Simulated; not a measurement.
This input was run:

```yaml
crystal:
  lattice:
    - [-1.8135, 1.8135, 3.7275]
    - [1.8135, -1.8135, 3.7275]
    - [1.8135, 1.8135, -3.7275]
  atoms:
    - { symbol: Ta, position: [0.0, 0.0, 0.0] }
    - { symbol: Ni, position: [0.5, 0.5, 0.0], spin: 1.0, spin_axis: [0.707, 0.707, 0.0] }
    - { symbol: Ni, position: [0.25, 0.75, 0.5], spin: 1.0, spin_axis: [0.707, 0.707, 0.0] }
    - { symbol: Ni, position: [0.75, 0.25, 0.5], spin: 1.0, spin_axis: [0.707, 0.707, 0.0] }
hamiltonian:
  xc: pbesol
  pseudopotentials: { kind: paw_fr }
magnetization:
  noncollinear: true
  spin_orbit: true
kpoints:
  mp_grid: { grid: [10, 10, 10] }
  band_path:
    path:
      - [[0.0, 0.0, 0.0], [0.5, -0.5, 0.0], [0.5, -0.5, 0.1183504245], [0.3091752122, -0.3091752122, 0.3091752122], [0.0, 0.0, 0.0], [0.5, 0.5, -0.5], [0.6908247878, 0.3091752122, -0.3091752122], [0.5, 0.0, 0.0], [0.75, -0.25, -0.25], [0.8816495755, 0.1183504245, -0.5], [0.5, 0.5, -0.5]]
      - [[0.5, -0.5, 0.0], [0.75, -0.25, -0.25]]
    npoints: 14
scf:
  occupations: { method: fermi_dirac, width: 0.05 }
  n_extra_bands: 10
output:
  forces: true
  stress: true
  eigenvalues: true
  fatbands: false
  write_density: true
  write_potential: true
  elf: true
  volumetric_format: npy
```

System: TaNi3, space group I4/mmm, 4 atoms in the primitive cell.

PBEsol, built-in PAW, non-collinear spin, ferromagnetic start that ends with little or no moment, spin-orbit coupling, 10×10×10 k mesh, 420 eV cutoff, Fermi-Dirac smearing of 0.05 eV.

What does the calculation give for the electronic structure? The path is Γ–X–Y–Σ–Γ–Z–Σ1–N–P–Y1–Z|X–P.

A metal: 4 spinor bands cross the Fermi level along this path (the two partners of a degenerate pair count as two). Bands cross the Fermi level on Γ–X, X–Y, Σ–Γ, Γ–Z, Z–Σ1, N–P, P–Y1 and Y1–Z, and not on Y–Σ, Σ1–N and X–P. At Y the nearest levels lie 0.51 eV below and 0.92 eV above the Fermi level.

The PAW data sets were made with another functional. The k mesh is thin for a metal, so its Fermi level is uncertain. The cell is at −7 GPa in this functional. In reduced coordinates of the cell that was run, X is (0.5, −0.5, 0), Y is (0.5, −0.5, 0.118), Σ is (0.309, −0.309, 0.309), Z is (0.5, 0.5, −0.5), Σ1 is (0.691, 0.309, −0.309), N is (0.5, 0, 0), P is (0.75, −0.25, −0.25) and Y1 is (0.882, 0.118, −0.5).

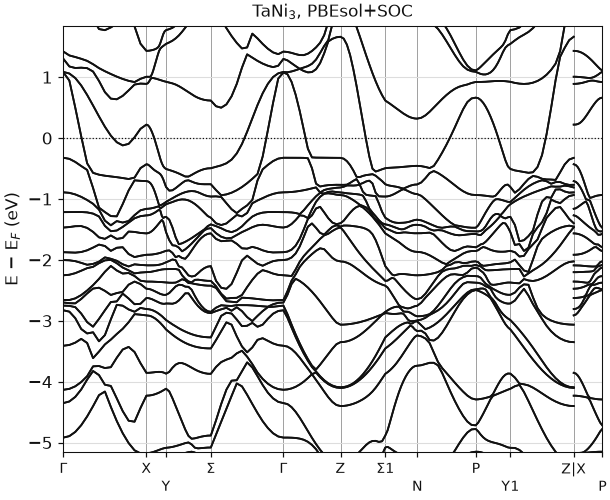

Band structure. Energies are counted from the Fermi level.

Run time: the PBEsol band structure with spin-orbit coupling behind this (4 atoms in its input) took 5.5 min of wall time on 2 threads of Arm Neoverse V2, with a peak memory of 1.3 GiB. The command was `dft run input.yaml --threads 2 --pin off --max-ram 5632MiB --backend cpu --events-out ev --progress --plain --runs-dir out`. The host was shared, and the program was a development build.
